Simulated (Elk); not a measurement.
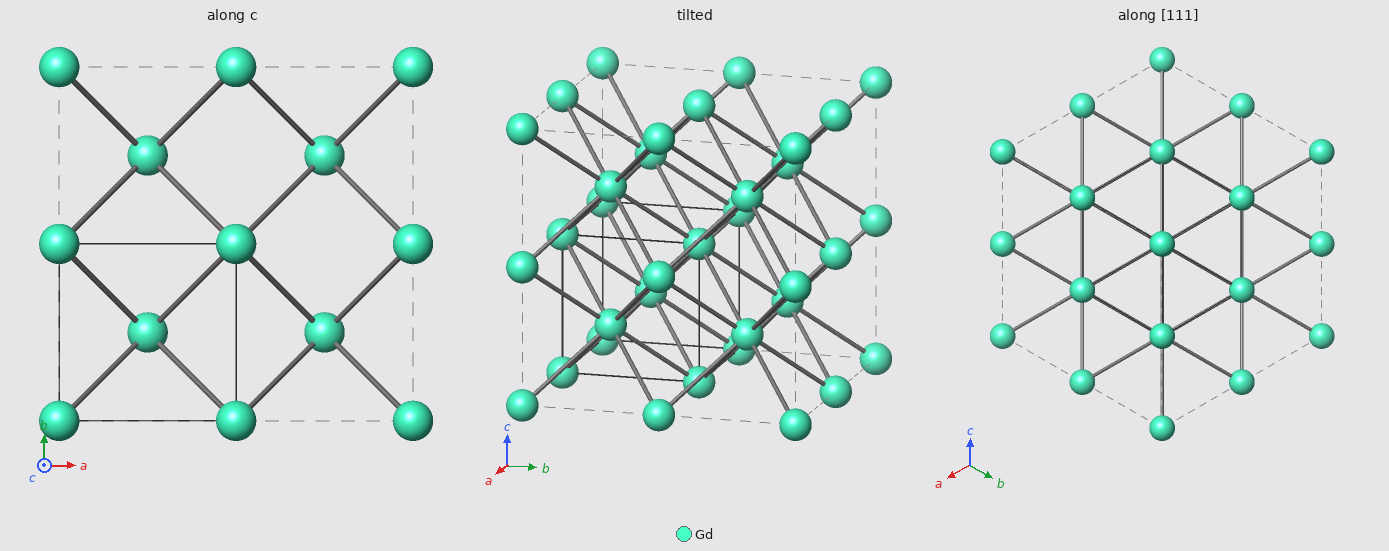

Structure drawing (ball-and-stick), viewed along the c axis, slightly off an axis and along [111]. The structure is repeated 2×2×2 times; solid lines mark one conventional unit cell. Cell: a = 4.155 Å, b = 4.155 Å, c = 4.155 Å, α = 90.00°, β = 90.00°, γ = 90.00°.

What can be read from this drawing?

- The element is gadolinium.
- The atoms follow space group Im-3m (No. 229); the Bravais lattice is body-centred cubic.
- The structure is of the kind named body-centred cubic (W type).
- The cell holds two atoms.
- Gd bonds to eight Gd in a cubic arrangement at about 3.6 Å.
- The bonds build a three-dimensional framework.

The structure comes from a structure as deposited in the Crystallography Open Database. The cell was then strained or its atoms displaced on purpose. A calculation with Elk used it as input.

Time and hardware: the Elk run behind this needed 64 s of wall time on one thread (processor not recorded). Launch command: `OMP_NUM_THREADS=1 elk`.
